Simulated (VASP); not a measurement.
**A series of single points on MgO**

System: MgO (Fm-3m, 2 atoms in the cell).
Method: Kohn-Sham DFT of a periodic cell, PBEsol, VASP PAW PBE potentials, recommended, no spin polarisation (VASP 6.6.1).

The 7 runs differ only in the geometry, by an even scaling of the cell at fixed fractional positions. The structure derives from a Materials Project entry.

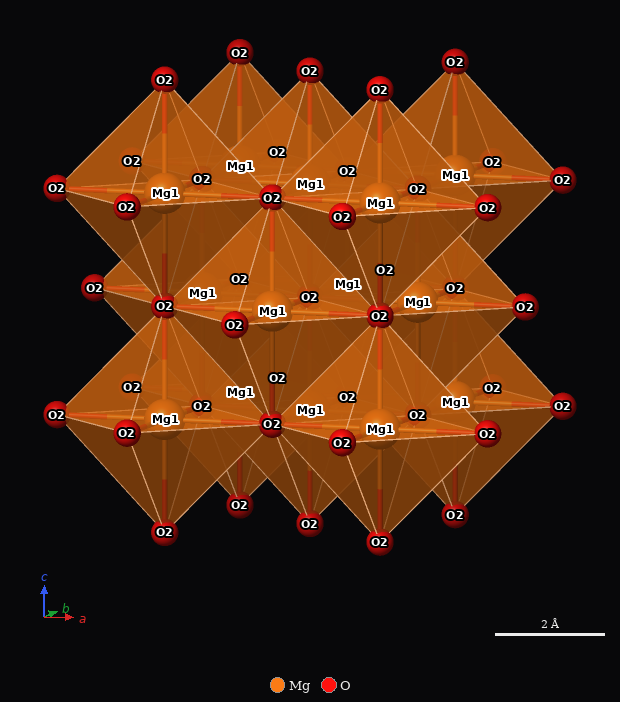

Figure 1. The structure of run 4 (polyhedral view of the cell 4 times as large as that of the calculation, set on its symmetry axes, seen slightly off an axis; polyhedra are completed across the faces of the cell; atoms are numbered from 1 in the order of the input).

### INCAR of run 4
```
SYSTEM = MgO
PREC = Accurate
ENCUT = 520
EDIFF = 1E-7
ISMEAR = -1
SIGMA = 0.05
LREAL = .False.
LASPH = .True.
NELM = 80
ALGO = Normal
ISIF = 2
LWAVE = .False.
LCHARG = .True.
GGA = PS
LELF = .True.
LVHAR = .True.
NBANDS = 11
```

### KPOINTS of run 4
```
Automatic mesh
0
Gamma
  11 11 11
  0 0 0
```

### POSCAR of run 4
```
MgO
1.0
    0.0000000000      2.0970013927      2.0970013927
    2.0970013927      0.0000000000      2.0970013927
    2.0970013927      2.0970013927      0.0000000000
Mg O
1 1
Direct
    0.0000000000      0.0000000000      0.0000000000
    0.5000000000      0.5000000000      0.5000000000
```

Command:
```bash
cat potpaw_PBE.64/Mg/POTCAR potpaw_PBE.64/O/POTCAR > POTCAR
mpirun -np 1 vasp_std > vasp.out
```

Run 5 has the same physical settings and fractional positions; its lattice vectors (Å) are:
```
   0.000000    2.110889    2.110889
   2.110889    0.000000    2.110889
   2.110889    2.110889    0.000000
```

### Results, with one run withheld

| run | volume per atom (Å³) | free energy per atom, from the lowest run given (meV) | pressure (GPa) | gap on the mesh (eV) |
| --- | --- | --- | --- | --- |
| 1 | 8.668 | 26.56 | 13.71 | 5.39 |
| 2 | 8.853 | 13.09 | 9.34 | 5.17 |
| 3 | 9.037 | 4.38 | 5.41 | 4.96 |
| 4 | 9.221 | 0.00 | 1.85 | 4.76 |
| 5 | 9.406 | ? | ? | ? |
| 6 | 9.590 | 2.53 | −4.25 | 4.38 |
| 7 | 9.775 | 8.73 | −6.87 | 4.21 |

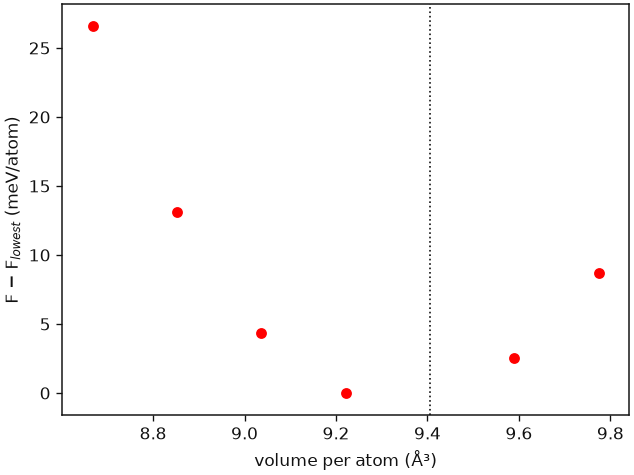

Figure 2. Free energy per atom of the runs given; the dotted line marks run 5.

Estimate the energy of run 5 from the others.

A cubic polynomial in V^(−2/3) (the Birch–Murnaghan form), fitted to the 6 runs given, misses them by at most 0.02 meV per atom. With x = V^(−2/3) − 0.22814 Å⁻², it reads F = 0.69118 + 1089.5 x + 2.0724e+05 x² + 39954 x³ (meV per atom). At run 5 it gives −0.50 meV per atom, and the run itself gives −0.49. The slope of the fit gives a pressure −dF/dV of −1.15 GPa there, and the run prints −1.36 GPa. The two needn't agree exactly: the fit is approximate, and the printed stress carries an error of its own. The fit has its minimum at 9.338 Å³ per atom, where V d²F/dV² gives 160 GPa: the bulk modulus at this level, since symmetry fixes the shape and the positions. The gap on the mesh goes, without turning, from 5.39 eV in run 1 to 4.21 eV in run 7; run 5 has 4.57 eV. These are gaps of this functional on this mesh, which can miss the band edges; they aren't the measured gap.

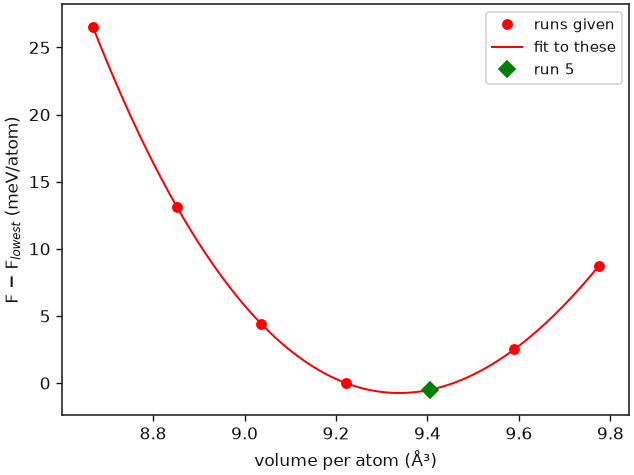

Figure 3. The fit and the withheld run.

### OSZICAR and lines of OUTCAR (run 5)
```
N       E                     dE             d eps       ncg     rms          rms(c)
DAV:   1     0.124469726835E+02    0.12447E+02   -0.46130E+03  1384   0.644E+02
DAV:   2    -0.133409699788E+02   -0.25788E+02   -0.24949E+02  1412   0.132E+02
DAV:   3    -0.138947708334E+02   -0.55380E+00   -0.55343E+00  1491   0.169E+01
DAV:   4    -0.138961918393E+02   -0.14210E-02   -0.14210E-02  1355   0.947E-01
DAV:   5    -0.138961963533E+02   -0.45140E-05   -0.45140E-05  1436   0.527E-02    0.666E+00
DAV:   6    -0.125490380443E+02    0.13472E+01   -0.76927E+00  1271   0.150E+01    0.220E+00
DAV:   7    -0.125257340391E+02    0.23304E-01   -0.49000E-02  1358   0.204E+00    0.130E+00
DAV:   8    -0.125123314013E+02    0.13403E-01   -0.23730E-02  1277   0.174E+00    0.218E-01
DAV:   9    -0.125120613308E+02    0.27007E-03   -0.32665E-04  1427   0.128E-01    0.138E-01
DAV:  10    -0.125119825225E+02    0.78808E-04   -0.39965E-04  1382   0.151E-01    0.511E-03
DAV:  11    -0.125119837725E+02   -0.12500E-05   -0.46900E-06  1355   0.150E-02    0.331E-03
DAV:  12    -0.125119841659E+02   -0.39343E-06   -0.95938E-08  1111   0.315E-03    0.675E-04
DAV:  13    -0.125119842008E+02   -0.34842E-07   -0.35054E-08   706   0.132E-03
   1 F= -.12511984E+02 E0= -.12511984E+02  d E =-.283082E-10
[... from OUTCAR:]
  free energy    TOTEN  =       -12.51198420 eV
  energy without entropy =      -12.51198420  energy(sigma->0) =      -12.51198420
 E-fermi :   4.0336     XC(G=0): -11.2770     alpha+bet :-13.0700
  free  energy   TOTEN  =       -12.5119842008 eV
  energy  without entropy=      -12.5119842007  energy(sigma->0) =      -12.51198420
```

Wall times with 2 atoms in the input: PBEsol equation of state (4 runs), 6.9 to 7 s each; PBEsol single point, 8.1 s. They ran on one MPI rank of Intel Xeon Platinum 8488C (Sapphire Rapids). Each time covers all that its run computed. The hosts were shared, so the times are rough.
